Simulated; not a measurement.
## Electronic structure of Al$_{11}$Ga$_{12}$CuAs$_{24}$ (cell with a defect) in real space

Input file:

```
crystal:
  lattice:
    - [6.0857725796, -5.8560373951, 6.6239081436]
    - [6.0857725796, 5.8560373951, -6.6239081436]
    - [-6.0857725796, 8.1984523531, 6.6239081437]
  atoms:
    - { symbol: Cu, position: [0.4991500027, 0.7496059233, 0.2487559261], spin: 2.0 }
    - { symbol: Al, position: [0.8283756274, 0.0793711881, 0.2492839143] }
    - { symbol: Al, position: [0.3317513809, 0.8322882068, 0.4975294035] }
    - { symbol: Al, position: [0.6652411967, 0.1657780226, 0.4975294035] }
    - { symbol: Al, position: [0.1663920882, 0.9165351069, 0.7504473812] }
    - { symbol: Al, position: [0.4993072738, 0.2500419363, 0.7493492101] }
    - { symbol: Al, position: [0.9984525804, 0.0007168611, 0.9991694415] }
    - { symbol: Al, position: [0.1699127262, 0.4209082868, 0.2492839143] }
    - { symbol: Al, position: [1.000597509, 0.499929631, 0.50052714] }
    - { symbol: Al, position: [0.8339122743, 0.584055293, 0.7504473812] }
    - { symbol: Al, position: [0.3349376047, 0.3367542861, 0.9990741363] }
    - { symbol: Al, position: [0.6623198502, 0.6641365316, 0.9990741363] }
    - { symbol: Ga, position: [0.7485922143, 0.872336964, 0.6209291783] }
    - { symbol: Ga, position: [0.0830889637, 0.2078718663, 0.6250979386] }
    - { symbol: Ga, position: [0.5829245692, 0.9579663466, 0.8748472304] }
    - { symbol: Ga, position: [0.9168808837, 0.2919226611, 0.8748472304] }
    - { symbol: Ga, position: [0.4195413303, 0.0422142918, 0.1276035398] }
    - { symbol: Ga, position: [0.750710002, 0.3749713846, 0.1256813866] }
    - { symbol: Ga, position: [0.2496680878, 0.1247566892, 0.374424777] }
    - { symbol: Ga, position: [0.4172260723, 0.5420089749, 0.6250979386] }
    - { symbol: Ga, position: [0.2544531461, 0.624959422, 0.8794125681] }
    - { symbol: Ga, position: [0.085389248, 0.7080622095, 0.1276035398] }
    - { symbol: Ga, position: [0.5873497224, 0.4625977814, 0.3763365393] }
    - { symbol: Ga, position: [0.9137387579, 0.7889868169, 0.3763365393] }
    - { symbol: As, position: [0.1861122513, 0.9685176937, 0.154629945] }
    - { symbol: As, position: [0.5204450374, 0.3034432555, 0.1563408853] }
    - { symbol: As, position: [0.0188936156, 0.0506631664, 0.4053623695] }
    - { symbol: As, position: [0.3546992031, 0.3864687539, 0.4053623695] }
    - { symbol: As, position: [0.852607894, 0.1346284846, 0.6549548745] }
    - { symbol: As, position: [0.1883250346, 0.469042866, 0.6573679006] }
    - { symbol: As, position: [0.6868792252, 0.2189070056, 0.9057862309] }
    - { symbol: As, position: [0.8528976298, 0.6358958479, 0.1563408853] }
    - { symbol: As, position: [0.6797245623, 0.719414522, 0.3991390843] }
    - { symbol: As, position: [0.5203263899, 0.8023469805, 0.6549548745] }
    - { symbol: As, position: [0.0218711291, 0.5530279804, 0.9069048059] }
    - { symbol: As, position: [0.3538768255, 0.8850336768, 0.9069048059] }
    - { symbol: As, position: [0.9377408089, 0.8436514071, 0.781392216] }
    - { symbol: As, position: [0.2712372513, 0.1761523867, 0.7812333121] }
    - { symbol: As, position: [0.770019583, 0.9255481192, 0.031315731] }
    - { symbol: As, position: [0.1057676118, 0.261296148, 0.031315731] }
    - { symbol: As, position: [0.5990962428, 0.002809495, 0.281473151] }
    - { symbol: As, position: [0.9388211154, 0.3431916945, 0.2820128099] }
    - { symbol: As, position: [0.437678505, 0.0936131169, 0.5312916218] }
    - { symbol: As, position: [0.6050809254, 0.5099960608, 0.7812333121] }
    - { symbol: As, position: [0.4413024242, 0.5977477799, 0.0390502041] }
    - { symbol: As, position: [0.278663656, 0.6823769082, 0.281473151] }
    - { symbol: As, position: [0.7728218104, 0.4275263114, 0.5327424671] }
    - { symbol: As, position: [0.1052161558, 0.7599206568, 0.5327424671] }
  host:
    lattice:
      - [2.0285908599, 1.171207479, 6.6239081436]
      - [-2.0285908599, 1.171207479, 6.6239081436]
      - [0.0, -2.342414958, 6.6239081436]
    atoms:
      - { symbol: Al, position: [0.9997345872, 0.9997345872, 0.9997345872] }
      - { symbol: Ga, position: [0.5001661657, 0.5001661657, 0.5001661657] }
      - { symbol: As, position: [0.124638629, 0.124638629, 0.124638629] }
      - { symbol: As, position: [0.6254616181, 0.6254616181, 0.6254616181] }
basis:
  ecutwfc: 420
  xc_grid: 2
kpoints:
  mp_grid: { grid: [2, 2, 2], shift: [0.5, 0.5, 0.5] }
hamiltonian:
  xc: pbe
scf:
  occupations: { method: gaussian, width: 0.01 }
output:
  forces: true
  stress: false
  eigenvalues: true
  populations: true
  charged_corrections:
    defect_position: [0.49960188, 0.75006635, 0.24966823]
    epsilon: [[14.0948, 0.0, 0.0], [0.0, 14.0948, 0.0], [0.0, 0.0, 13.9159]]
  write_density: true
  write_potential: true
  elf: true
  volumetric_format: npy
magnetization:
  spin_polarized: true
relax:
  adjacent_minimum: "off"
  f_tol: 0.025
  max_steps: 45
```

Run with:

```sh
dft run input.yaml --threads 4 --pin off --max-ram 10240MiB --backend cpu --events-out ev --progress --plain --runs-dir out
```

Spin-polarised.

Method: DFT PBE, scalar-relativistic, plane waves, PAW.

The density is the valence pseudo-density of a PAW calculation; it isn't the true density close to the nuclei.

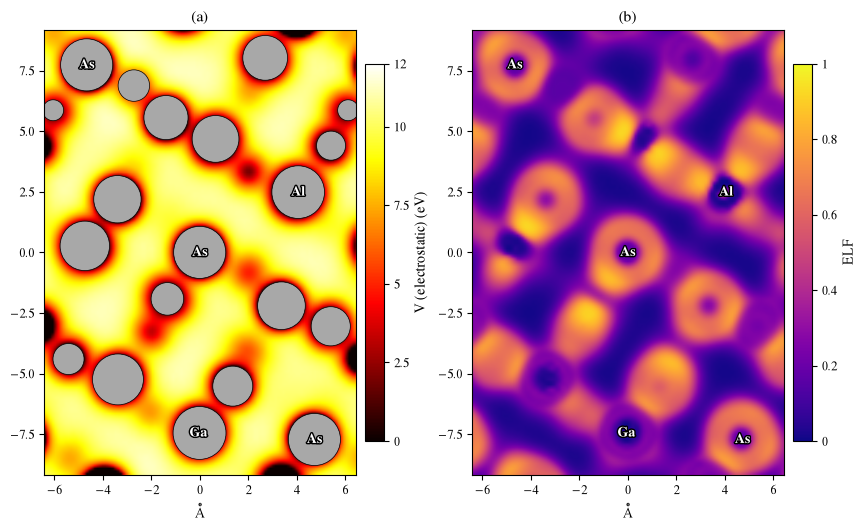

Figure 1. (a) electrostatic potential (local pseudopotential plus Hartree) felt by an electron; (b) ELF on the (110) plane of the calculation cell. Grey discs cover the atomic cores in the potential map.

Describe what can be read from this map.

Answer.
- Atoms in the plane: Al, Ga and As.
- Atoms just off the plane (Cu, 0.9 Å away, Al, 0.4 Å away, Ga, 0.3 Å away and As, 0.4 Å away) can leave unmarked features too.
- The features right at Ga lie inside the PAW spheres, where the map follows smoothed inner orbitals and isn't to be read closely.
- Outside the cores the potential energy rises away from the atoms and is highest about 2.1 Å from the nearest atoms; its zero is arbitrary.

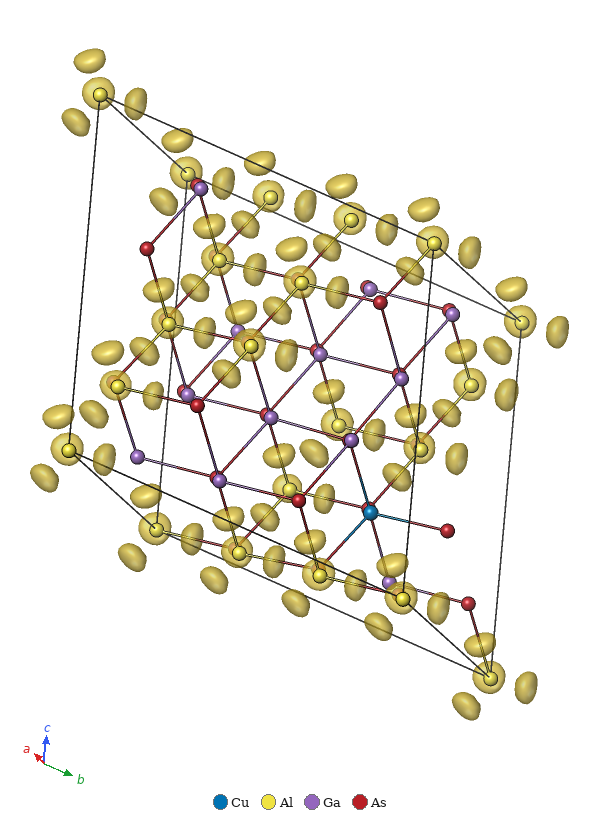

Figure 2. Isosurface of the ELF at 0.85 (yellow), seen at an oblique angle. Only the valence region is drawn (cores and ρ < 0.01 e/Å³ removed). Sticks mark near contacts.

What do the ELF domains correspond to?

Answer. At this value the surface marks out 44 regions between bonded Al–As atoms, counted in one cell of 48 atoms. Any copies at cell faces, edges or corners count once. Along the contacts the grid gives the following. Cu–As (2.39 Å): the ELF is about 0.50 at the midpoint. Al–As (2.46 Å): the ELF peaks at about 0.90 between the atoms.

Does the calculation give a band gap?

Answer. It has no gap at the Fermi level at this level of theory.

Time and hardware: the PBE relaxation behind this (48 atoms in its input) took 4.2 min of wall time on 4 threads of Intel Xeon 6975P-C (Granite Rapids), with a peak memory of 7.2 GiB. The machine was shared, and the program was a development build.
